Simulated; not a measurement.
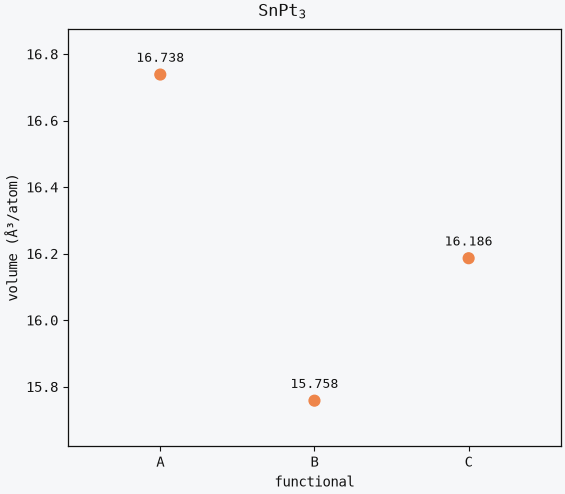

The picture above shows the volume by functional for SnPt₃, space group Pm-3m (No. 221). The labels are replaced by letters. In alphabetical order the cases are: LDA; PBE; PBE+D3(BJ).

The cell holds 4 atoms.

Method: volume and cell lengths of one structure relaxed by several density functionals; plane waves with PAW datasets, Γ-centred k mesh. All runs: no spin polarisation.

```tsv
setting	value
occupations	Gaussian
smearing width	0.1 eV
```

The space group named is that of the starting cell.

> Which letter stands for which functional?

A: PBE (16.7 Å³/atom); B: LDA (15.8 Å³/atom); C: PBE+D3(BJ) (16.2 Å³/atom).

Run times: 3 of the runs behind this (inputs of 4 atoms) needed 19 to 28 s of wall time each, on one thread of Intel Xeon 6975P-C (Granite Rapids). The hosts were shared, and the program was a development build.
